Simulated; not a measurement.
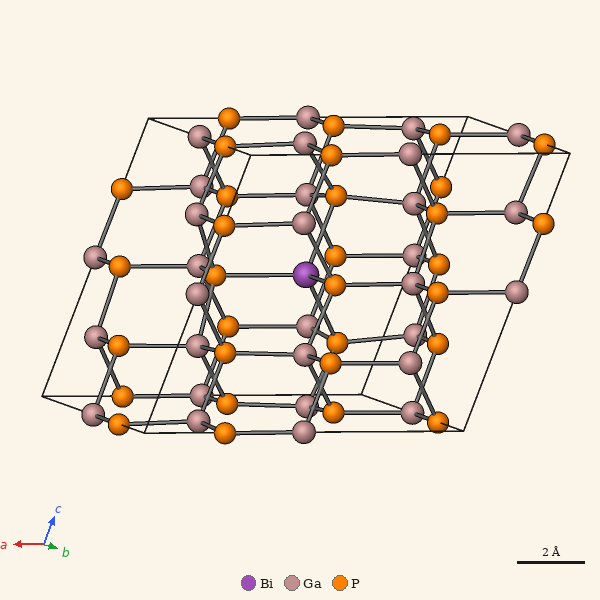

Drawn in the ball-and-stick manner and seen from a general direction. One supercell is framed, with atoms on its boundary repeated. The host is GaP, in a cell of 32 sites, and the cell is neutral.

What imperfection does the supercell contain?

Answer. Bismuth on a gallium site (a substitutional impurity). It is bonded to four P in a tetrahedral arrangement at about 2.7 Å.

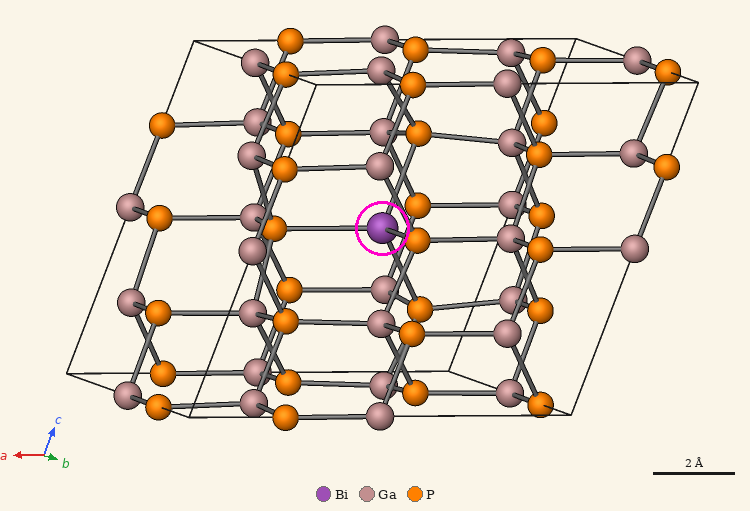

The same cell with a ring at the defect's site.

The atoms were relaxed in the host's cell with DFT PBE, scalar-relativistic, plane waves, PAW.

Time and hardware: the PBE relaxation behind this (32 atoms in its input) needed 35 s of wall time on 8 threads of Arm Neoverse V2, with a peak memory of 1.5 GiB. The machine was shared with other jobs. The program was a development build.
